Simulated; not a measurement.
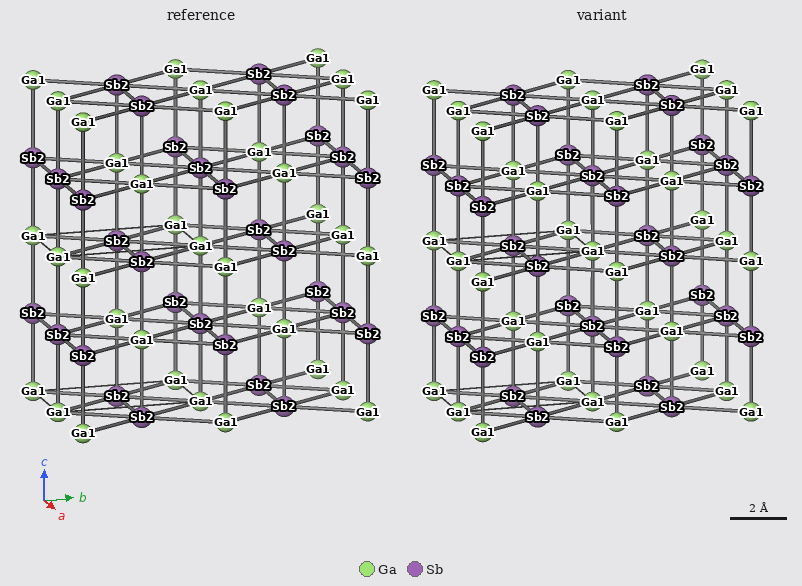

Left: a symmetric starting cell of GaSb. Right: the same structure after one change, at the same scale. The picture is a ball-and-stick view of the conventional cell (2 times the calculation's cell), repeated 2 × 2 × 2 with one cell outlined, seen slightly off an axis. Lengths and directions refer to the drawn axes.

Theory: DFT PBEsol, scalar-relativistic, plane waves, PAW. Settings: plane-wave cutoff 420 eV; k-point mesh 16 × 16 × 16; occupations gaussian; smearing width 0.1 eV; no spin polarisation.

Q: What distinguishes the right structure from the left one?

A: The cell is strained by −2.5 % along a, −3.2 % along c, −5.8 % along b (volume −11.1 %), the atoms keeping their fractional coordinates. No relaxation follows. The starting cell wasn't computed here and needn't be at equilibrium, so the pressure needn't be due to the change alone.

Q: How do the computed properties respond?

A: The pressure is 4.3 GPa (not all of it need come from the change, since the unchanged cell can be under pressure at this level too). The principal stresses (compression positive) are 5.9 GPa along a, 4.5 GPa along b, 2.6 GPa along c. All forces vanish by symmetry. Some distances before and after: Ga–Sb 3.095 → 2.941 Å, Ga–Sb 2.893 → 2.800 Å, Sb–Sb 3.112 → 3.035 Å. The space group stays Immm (No. 71).

The PBEsol single point behind this (2 atoms in its input) took 20 s (wall time) on one thread (processor not recorded). The program was a development build.
